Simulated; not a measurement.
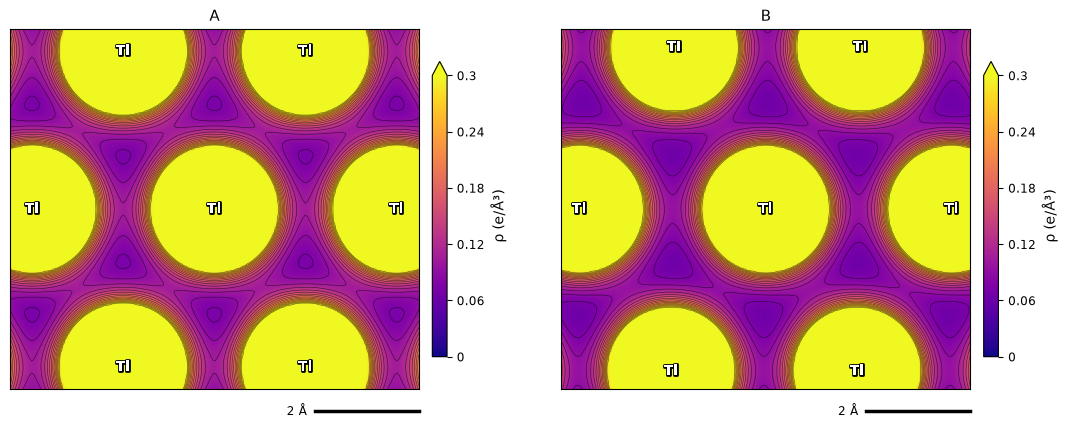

Tl. The valence pseudo-density of two cells that differ in size and shape, on the (100) plane of each (indices in the axes of the calculation cell), at one length scale and on one colour scale; one has 30.3 and the other 32.3 Å³ an atom.

Computed with an electronic-structure code, DFT PBEsol, scalar-relativistic, plane waves, PAW.

In a PAW calculation such maps are meaningful between the atoms, not at the nuclei.

The larger cell:

```
Tl
1.0
     0.01028    2.53552    2.52790
     2.52832    0.01840    2.51979
     2.54270    2.54179    0.00402
Tl
1
Direct
  0.00000 0.00000 0.00000
```

The smaller cell: a = 3.497 Å, b = 3.497 Å, c = 3.497 Å, α = 60.00°, β = 60.00°, γ = 60.00°.

Which is the denser cell? Describe the effect of the change.

Panel A is the smaller cell, by 6 % in volume. From the larger cell to the smaller, the shortest Tl–Tl contact goes from 3.56 to 3.50 Å, and the density at its midpoint from 0.1 to 0.11 e/Å³; the pressure goes from −3.4 to −2.0 GPa.

Time and hardware: of two timed runs behind this (PBEsol single point), the shorter took 5.4 s of wall time and the longer 40 s, on one thread (processor not recorded). Launch command: `dft run input.yaml --threads 1 --pin off --max-ram 1331MiB --backend cpu --events-out ev --progress --plain --runs-dir out`. The program was a development build.
